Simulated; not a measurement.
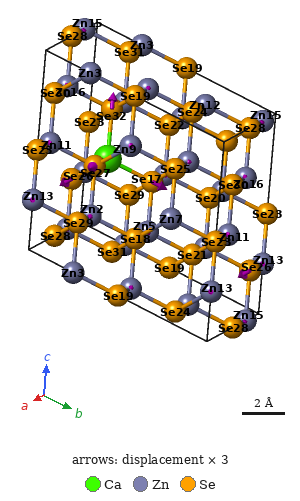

A relaxation of a defect cell of composition CaZn₁₅Se₁₆. The starting structure is drawn; purple arrows show the displacements, 3 times their true length.

Style: ball-and-stick. Shown: the cell of the calculation (origin shifted), slightly off an axis.

All numbers below come from DFT PBEsol, scalar-relativistic, plane waves, PAW. Settings: plane-wave cutoff 420 eV; k-point mesh 2 × 2 × 2; occupations gaussian; smearing width 0.02 eV; mesh shifted by (0.5, 0.5, 0.5); no spin polarisation; atoms relaxed in a fixed cell; force threshold 0.03 eV/Å; at most 40 steps.

### Which element moves most?

Selenium: up to 0.28 Å, against 0.06 Å for zinc.

### What happened in the run?

Over 2 accepted moves (3 points after the start) the energy falls by 1.453 eV per cell of the calculation. Largest force component: 1.7 eV/Å at the start, 0.019 eV/Å at the end. 1 step only repeated the SCF at the same geometry. The largest moves, 0.28 Å, are those of Se atoms. Largest moves by element: Se 0.28 Å, Zn 0.06 Å. Ca stays in place. The cell doesn't change. Among the contacts that change: Ca–Se 2.439 → 2.719 Å, Se–Zn 2.439 → 2.408 Å, Se–Zn 2.439 → 2.435 Å. Bond angles that change, for instance: Se–Zn–Se 109.5° → 103.5°, Ca–Se–Zn 109.5° → 104.1°, Zn–Se–Zn 109.5° → 114.3°.

Cost: the PBEsol relaxation behind this (32 atoms in its input) took 52 s on 8 threads of Arm Neoverse V1, with a peak memory of 2.2 GiB. Launch command: `dft run input.yaml --threads 8 --pin off --max-ram 16384MiB --backend cpu --events-out ev --progress --plain --runs-dir out`. The host was shared with other jobs. The program was a development build.
